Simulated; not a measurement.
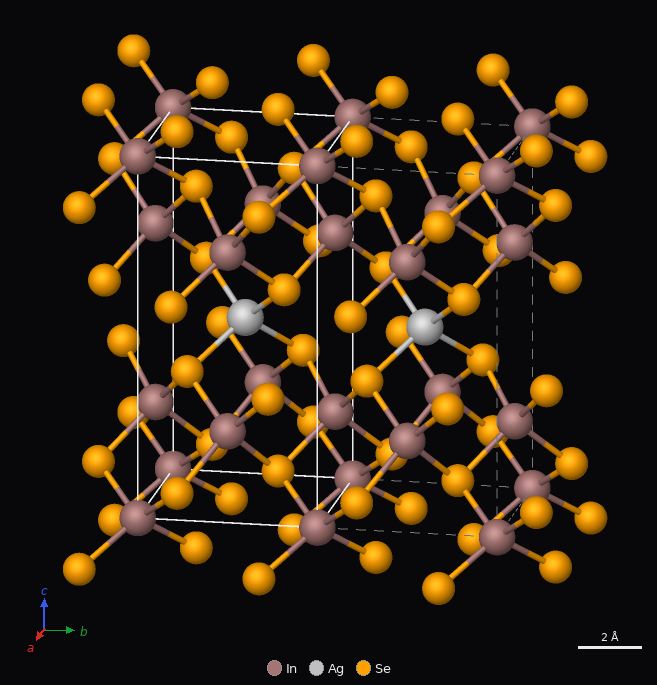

A ball-and-stick rendering, viewed slightly off an axis. Shown are 1×2×1 repeats of the conventional unit cell, one of them outlined in solid lines. Some neighbours outside the box are added.

In$_{5}$AgSe$_{8}$, space group P-42m (No. 111), a = 5.90 Å, b = 5.90 Å, c = 12.11 Å, α = 90.00°, β = 90.00°, γ = 90.00°.

Computational set-up: DFT, PBE, plane waves, PAW, a kinetic-energy cutoff of 420 eV, a 4×4×2 grid in reciprocal space, Fermi-Dirac smearing of 0.02 eV, no spin polarisation.

**Does it come out as a metal, or with a gap?**

A semiconductor at this level, with a gap of 0.25 eV, indirect; the smallest direct gap is 0.36 eV.

The structure comes from a structure listed in the Materials Project. The geometry was optimised with the program, DFT, PBE, plane waves, PAW.

Time and hardware: the PBE relaxation behind this (14 atoms in its input) took 22 s of wall time on one NVIDIA H100 GPU, with 2 threads of AMD EPYC 7R13 (Zen 3). The host was shared, so the time is rough. The program was a development build.
